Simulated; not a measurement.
**Run report: MnAlGe, density-of-states calculation (part 1 of 2)**

MnAlGe (P4/nmm, 6 atoms in the cell), computed with DFT PBE, spin-orbit coupling, plane waves, PAW.

The structure derives from an entry of the Crystallography Open Database. Figures and captions count atoms from 1; the log counts them from 0 in places.

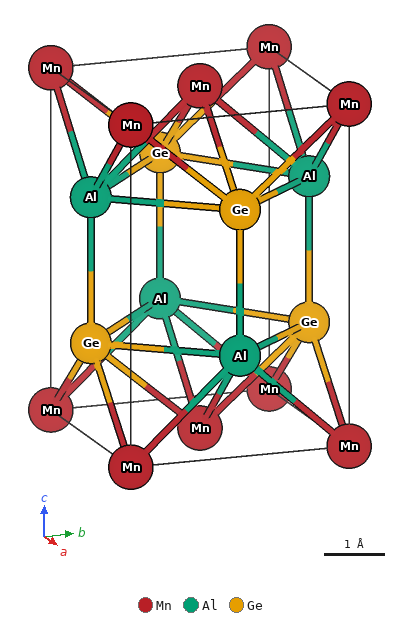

Fig. 1: The structure as given in the input (ball-and-stick view of the cell of the calculation, seen slightly off an axis).

Key numbers

| quantity | value |
| --- | --- |
| outcome | converged |
| space group (tolerance 0.01 Å) | P4/nmm (129) |
| electrons treated | 64 |
| free energy | −17464.3530 eV |
| Fermi energy | 12.716 eV |
| gap on the k-point mesh | none (metallic) |
| net moment of the cell | 3.99 μB |
| integrated absolute moment | 4.48 μB |
| pressure | 0.00 GPa |
| largest force (length of the vector) | 0.002 eV/Å |
| hardware | 2 threads of Intel Xeon (Granite Rapids), 96 GiB of memory available, shared host |
| wall time | 2 min (CPU time 4 min) |
| peak memory | 1.5 GiB |

Notes

The program warns: the SCF threshold is looser than advised for the printed stress.

Input
```yaml
crystal:
  lattice:
    - [3.8867420277, 0.0, 0.0]
    - [0.0, 3.8867420277, 0.0]
    - [0.0, 0.0, 5.9284052047]
  atoms:
    - { symbol: Mn, position: [0.0, 0.0, 0.0], spin: 3.5, spin_axis: [0.0, 0.0, 1.0] }
    - { symbol: Mn, position: [0.5, 0.5, 0.0], spin: 3.5, spin_axis: [0.0, 0.0, 1.0] }
    - { symbol: Al, position: [0.5, 0.0, 0.7050747267] }
    - { symbol: Al, position: [0.0, 0.5, 0.2949252733] }
    - { symbol: Ge, position: [0.5, 0.0, 0.2783406198] }
    - { symbol: Ge, position: [0.0, 0.5, 0.7216593802] }
basis:
  ecutwfc: 420
  ecutrho_ratio: 4
kpoints:
  mp_grid: { grid: [10, 10, 8] }
hamiltonian:
  xc: pbe
scf:
  occupations: { method: gaussian, width: 0.05 }
output:
  forces: true
  stress: true
  eigenvalues: true
  populations: true
  dos: { projected: true, de: 0.02 }
  hubbard: { sites: [{ species: Mn, l: d }] }
magnetization:
  noncollinear: true
  spin_orbit: true
```

Launched with:
```bash
dft run input.yaml --threads 2 --pin off --max-ram 5120MiB --backend cpu --events-out ev --progress --plain --runs-dir out
```

The program's output
```
Warning: output.stress: scf.convergence.dr2_threshold = 1e-7 eV (the SCF's general default) is looser than the 6e-10 eV advised for a printed stress (1e-10 eV for each atom of the cell: 6). What an SCF threshold leaves in a stress goes as its square root, and in the free energy as the threshold itself, and one threshold admits the most on a small cell: of the crystals measured, under no hybrid functional and no lock of the moments, on runs that ended without the residual-converged pass, on stresses that held no estimate of that error, the worst erred by over 100 MPa in a component at 1e-7 eV an atom and by under 5 at 1e-10. Set scf.convergence.dr2_threshold to 6e-10 eV or tighter. The threshold is an SCF's pass mark: one that does not reach it within its budget of iterations ends unconverged, or closes short of it on a stop that the run arms, and scf.convergence.dr2_threshold's page says what that costs each kind of run
Engine: dft, x86_64-unknown-linux-gnu
Pseudopotentials: kind: paw_fr
Pseudopotential: Mn, paw_fr, valence charge 15, recommended cutoff 420 eV (normal), Mn.paw#standard-fr
Pseudopotential: Al, paw_fr, valence charge 3, recommended cutoff 420 eV (normal), Al.paw#standard-fr
Pseudopotential: Ge, paw_fr, valence charge 14, recommended cutoff 420 eV (normal), Ge.paw#standard-fr
Functional definition: PBE
  parameter kappa = 0.804
  parameter beta = 0.06672455060314922
  exchange = pbe_x(kappa = kappa, mu = beta*pi^2/3)
  correlation = pbe_c(beta = beta)
Crystal: 6 atoms, lattice volume = 89.559 Å³
Basis set: ecut = 420 eV, 1771 PW (Γ), exchange–correlation on 54×54×80 points (8 copies of the dense FFT grid, shifted against one another)
Bands: 78, of which v1, the nominal top of the filled ones, is band 64 counted from 1 (63 counted from 0)
Symmetry: 8 space group operations + 8 with time reversal
Magnetic group: BNS 129.417 (UNI 1077), of the structure as read, at distance tolerance 4.5e-5 Å
k-points: 105 of 800 (time reversal used)
Projection manifold: j_resolved (fully-relativistic pseudo-atomic orbitals)
Non-local potential: Mn, projectors of the file, l = 0: 3, l = 1: 4, l = 2: 6, l = 3: 2
Non-local potential: Al, projectors of the file, l = 0: 2, l = 1: 4, l = 2: 2
Non-local potential: Ge, projectors of the file, l = 0: 2, l = 1: 4, l = 2: 6, l = 3: 2
PAW form: soft (Blöchl's): semilocal exchange-correlation on the pseudo side does not see the compensation charge
PAW one-centre angular grid: Mn, 590 points (default); XC on 64 Gauss nodes
PAW one-centre angular grid: Al, 110 points (default); XC on 64 Gauss nodes
PAW one-centre angular grid: Ge, 590 points (default); XC on 64 Gauss nodes
Initial density: superposition of atomic densities (chi_scale 0.1, normalization cell)
Starting moments: Σ|m| = 7 μB on 2 of 6 sites
Initial wavefunctions: pseudopotential atomic-orbital guess
Functional: x = pbe(κ = 0.804, μ = 0.2195149727645171), c = pbe(β = 0.06672455060314922)
SCF iter   1: F=—  HF=-17465.240928 eV  |F-HF|=—  |Δ(HF+E_count)|=         —  Δρ=9.09e-2  dr2=1.43e1  dr2_m=1.69e0  ethr=3.10e-3  |M|=4.69e0 ∫|m|=5.31e0 μB  |m|>n=0.0e0 m-floor=0.0e0 τ_xc=5.0e-15 mc-row=0.0e0  β_m=0.30  ⟨swp⟩=6.3  Hψ=36307  notcnv=0  defer=30
preconditioner: auto → Kerker (q_TF=auto, 2.580 Å⁻¹)  [metal: Δε(μ)=0.011 eV  Ē_g=13.953 eV  σ=0.050 eV  W_gap=0.12  n_scr=28 (ndim 8)  ℏωp=27.2 eV  f_vac=0.000  D(μ)=1.75/eV (n_scr^D=6)]
spin=Noncollinear: Kerker preconditioning applied to the charge; magnetization (m_x, m_y, m_z) channels mix plain (no charge-response kernel on spin).
SCF iter   2: F=—  HF=-17464.639045 eV  |F-HF|=—  |Δ(HF+E_count)|=   6.02e-1  Δρ=8.08e-2  dr2=2.89e0  dr2_m=1.34e0  ethr=3.10e-3  |M|=4.54e0 ∫|m|=5.18e0 μB  |m|>n=0.0e0 m-floor=0.0e0 τ_xc=1.0e-3 mc-row=0.0e0  β_m=0.30  ⟨swp⟩=3.0  Hψ=12625  notcnv=0  defer=754
SCF iter   3: F=—  HF=-17464.540029 eV  |F-HF|=—  |Δ(HF+E_count)|=   9.90e-2  Δρ=6.03e-2  dr2=2.31e0  dr2_m=7.47e-1  ethr=3.10e-3  |M|=4.45e0 ∫|m|=5.10e0 μB  |m|>n=0.0e0 m-floor=0.0e0 τ_xc=1.9e-3 mc-row=0.0e0  β_m=0.30  ⟨swp⟩=2.1  Hψ=9943  notcnv=0  defer=732
SCF iter   4: F=—  HF=-17464.193877 eV  |F-HF|=—  |Δ(HF+E_count)|=   3.46e-1  Δρ=3.91e-2  dr2=6.15e-2  dr2_m=3.14e-1  ethr=3.10e-3  |M|=4.51e0 ∫|m|=5.16e0 μB  |m|>n=0.0e0 m-floor=0.0e0 τ_xc=2.5e-3 mc-row=0.0e0  β_m=0.30  ⟨swp⟩=2.9  Hψ=11425  notcnv=0  defer=731
SCF iter   5: F=—  HF=-17464.241945 eV  |F-HF|=—  |Δ(HF+E_count)|=   4.81e-2  Δρ=3.33e-2  dr2=4.45e-2  dr2_m=2.28e-1  ethr=9.61e-5  |M|=4.43e0 ∫|m|=5.07e0 μB  |m|>n=0.0e0 m-floor=0.0e0 τ_xc=3.1e-3 mc-row=0.0e0  β_m=0.30  ⟨swp⟩=2.8  Hψ=14180  notcnv=0  defer=730
SCF iter   6: F=—  HF=-17464.270990 eV  |F-HF|=—  |Δ(HF+E_count)|=   2.90e-2  Δρ=2.71e-2  dr2=5.84e-3  dr2_m=1.51e-1  ethr=6.95e-5  |M|=4.37e0 ∫|m|=5.01e0 μB  |m|>n=0.0e0 m-floor=0.0e0 τ_xc=3.5e-3 mc-row=0.0e0  β_m=0.30  ⟨swp⟩=2.1  Hψ=11138  notcnv=0  defer=730
SCF iter   7: F=—  HF=-17464.296155 eV  |F-HF|=—  |Δ(HF+E_count)|=   2.52e-2  Δρ=2.33e-2  dr2=1.54e-3  dr2_m=1.11e-1  ethr=9.13e-6  |M|=4.32e0 ∫|m|=4.94e0 μB  |m|>n=0.0e0 m-floor=0.0e0 τ_xc=3.8e-3 mc-row=0.0e0  β_m=0.30  ⟨swp⟩=2.0  Hψ=14546  notcnv=0  defer=730
SCF iter   8: F=—  HF=-17464.313289 eV  |F-HF|=—  |Δ(HF+E_count)|=   1.71e-2  Δρ=1.93e-2  dr2=8.83e-4  dr2_m=7.62e-2  ethr=2.40e-6  |M|=4.29e0 ∫|m|=4.89e0 μB  |m|>n=0.0e0 m-floor=0.0e0 τ_xc=4.0e-3 mc-row=0.0e0  β_m=0.30  ⟨swp⟩=2.0  Hψ=15046  notcnv=0  defer=725
SCF iter   9: F=—  HF=-17464.324064 eV  |F-HF|=—  |Δ(HF+E_count)|=   1.08e-2  Δρ=1.62e-2  dr2=1.69e-4  dr2_m=5.39e-2  ethr=1.38e-6  |M|=4.26e0 ∫|m|=4.85e0 μB  |m|>n=0.0e0 m-floor=0.0e0 τ_xc=4.2e-3 mc-row=0.0e0  β_m=0.30  ⟨swp⟩=2.1  Hψ=15416  notcnv=0  defer=700
SCF iter  10: F=—  HF=-17464.331847 eV  |F-HF|=—  |Δ(HF+E_count)|=   7.78e-3  Δρ=1.39e-2  dr2=3.10e-4  dr2_m=3.97e-2  ethr=2.64e-7  |M|=4.22e0 ∫|m|=4.80e0 μB  |m|>n=0.0e0 m-floor=0.0e0 τ_xc=4.3e-3 mc-row=0.0e0  β_m=0.30  ⟨swp⟩=2.4  Hψ=15346  notcnv=0  defer=679
Mixer restart at iter 10: flushing history
spin-set hold released at iteration 10 (site moments contracting): the magnetisation degrees of freedom join the quasi-Newton model from the next iteration; the mixer history was flushed
SCF iter  11: F=—  HF=-17464.337345 eV  |F-HF|=—  |Δ(HF+E_count)|=   5.50e-3  Δρ=1.20e-2  dr2=2.52e-4  dr2_m=2.93e-2  ethr=2.64e-7  |M|=4.20e0 ∫|m|=4.77e0 μB  |m|>n=0.0e0 m-floor=0.0e0 τ_xc=4.5e-3 mc-row=0.0e0  β_m=0.37  ⟨swp⟩=2.2  Hψ=14930  notcnv=0  defer=679
SCF iter  12: F=—  HF=-17464.349308 eV  |F-HF|=—  |Δ(HF+E_count)|=   1.20e-2  Δρ=6.03e-3  dr2=7.44e-4  dr2_m=7.45e-3  ethr=2.64e-7  |M|=4.09e0 ∫|m|=4.63e0 μB  |m|>n=0.0e0 m-floor=0.0e0 τ_xc=4.9e-3 mc-row=0.0e0  β_m=0.63  ⟨swp⟩=3.0  Hψ=17628  notcnv=0  defer=679
SCF iter  13: F=—  HF=-17464.353106 eV  |F-HF|=—  |Δ(HF+E_count)|=   3.80e-3  Δρ=1.91e-3  dr2=4.63e-3  dr2_m=1.67e-4  ethr=2.64e-7  |M|=4.00e0 ∫|m|=4.50e0 μB  |m|>n=0.0e0 m-floor=0.0e0 τ_xc=5.3e-3 mc-row=0.0e0  β_m=0.55  ⟨swp⟩=3.2  Hψ=17802  notcnv=0  defer=671
SCF iter  14: F=—  HF=-17464.352842 eV  |F-HF|=—  |Δ(HF+E_count)|=   2.64e-4  Δρ=6.67e-4  dr2=4.64e-4  dr2_m=9.14e-5  ethr=2.64e-7  |M|=4.00e0 ∫|m|=4.49e0 μB  |m|>n=0.0e0 m-floor=0.0e0 τ_xc=5.3e-3 mc-row=0.0e0  β_m=0.78  ⟨swp⟩=2.2  Hψ=15860  notcnv=0  defer=670
SCF iter  15: F=—  HF=-17464.352947 eV  |F-HF|=—  |Δ(HF+E_count)|=   1.05e-4  Δρ=1.81e-4  dr2=4.37e-5  dr2_m=6.72e-6  ethr=2.64e-7  |M|=3.99e0 ∫|m|=4.48e0 μB  |m|>n=0.0e0 m-floor=0.0e0 τ_xc=5.4e-3 mc-row=0.0e0  β_m=0.80  ⟨swp⟩=2.0  Hψ=13936  notcnv=0  defer=670
SCF iter  16: F=—  HF=-17464.352954 eV  |F-HF|=—  |Δ(HF+E_count)|=   6.74e-6  Δρ=5.25e-5  dr2=4.01e-6  dr2_m=4.00e-7  ethr=6.83e-8  |M|=3.99e0 ∫|m|=4.48e0 μB  |m|>n=0.0e0 m-floor=0.0e0 τ_xc=5.4e-3 mc-row=0.0e0  β_m=0.87  ⟨swp⟩=2.0  Hψ=10126  notcnv=0  defer=673
SCF iter  17: F=—  HF=-17464.352954 eV  |F-HF|=—  |Δ(HF+E_count)|=   1.21e-7  Δρ=2.42e-5  dr2=7.17e-7  dr2_m=1.20e-7  ethr=6.27e-9  |M|=3.99e0 ∫|m|=4.48e0 μB  |m|>n=0.0e0 m-floor=0.0e0 τ_xc=5.4e-3 mc-row=0.0e0  β_m=0.94  ⟨swp⟩=2.0  Hψ=11859  notcnv=0  defer=673
SCF iter  18: F=—  HF=-17464.352954 eV  |F-HF|=—  |Δ(HF+E_count)|=   1.43e-7  Δρ=2.45e-5  dr2=6.54e-7  dr2_m=7.61e-9  ethr=1.12e-9  |M|=3.99e0 ∫|m|=4.48e0 μB  |m|>n=0.0e0 m-floor=0.0e0 τ_xc=5.4e-3 mc-row=0.0e0  β_m=0.83  ⟨swp⟩=2.0  Hψ=12567  notcnv=0  defer=673
SCF iter  19: F=-17464.352953 eV  HF=-17464.352954 eV  |F-HF|=9.44e-8  |Δ(HF+E_count)|=   8.11e-8  Δρ=9.87e-6  dr2=9.89e-8  dr2_m=1.78e-9  ethr=1.56e-10  |M|=3.99e0 ∫|m|=4.48e0 μB  |m|>n=0.0e0 m-floor=0.0e0 τ_xc=5.4e-3 mc-row=0.0e0  ⟨swp⟩=10.3  Hψ=39195  notcnv=0
SCF 1 converged in 19 iterations: F = -17464.352953 eV  dr2 = 9.89e-8
  greatest PAW one-centre occupation: 1.000 electrons in one spin orbital (limit 2), on the Mn atom at site 1 (counted from 0), in its partial waves of l = 0
```

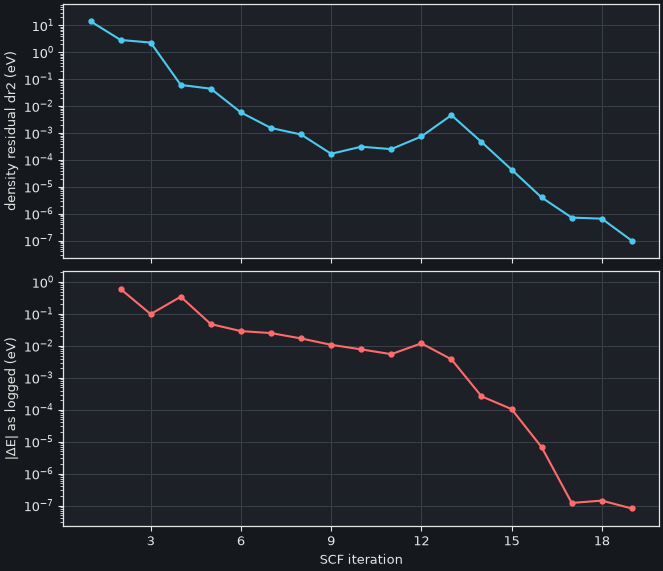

Fig. 2: Convergence of the self-consistent field: density residual dr2 and size of the energy change against the SCF iteration. The residual falls unevenly and jumps up by a factor of two or more 2 times on the way down.

```
SCF converged after 19 iterations
Magnetization: |M| = 3.9918 μB,  M = (-0.0000, +0.0000, +3.9918) μB
Absolute magnetization: 4.4844 μB (∫|m|, with the PAW one-centre terms)
  site 0: m = (+0.0000, +0.0000, +2.0033) μB, |m| = 2.0033 μB  (R = 1.05 Å)
  site 1: m = (+0.0000, +0.0000, +2.0033) μB, |m| = 2.0033 μB  (R = 1.05 Å)
  site 2: m = (-0.0000, +0.0000, -0.0236) μB, |m| = 0.0236 μB  (R = 1.04 Å)
  site 3: m = (-0.0000, +0.0000, -0.0236) μB, |m| = 0.0236 μB  (R = 1.04 Å)
  site 4: m = (+0.0000, +0.0000, -0.0503) μB, |m| = 0.0503 μB  (R = 1.04 Å)
  site 5: m = (+0.0000, -0.0000, -0.0503) μB, |m| = 0.0503 μB  (R = 1.04 Å)
Free energy (F): -17464.352953 eV
Harris-Foulkes:  -17464.352954 eV  (|F-HF|=9.44e-8)
Internal energy: -17464.350021 eV  (E = F + TS)
E sigma→0 (E₀):  -17464.351487 eV
Entropy (-TS):   -0.002933 eV (-0.489 meV/atom)
Fermi energy:    12.715506 eV
```
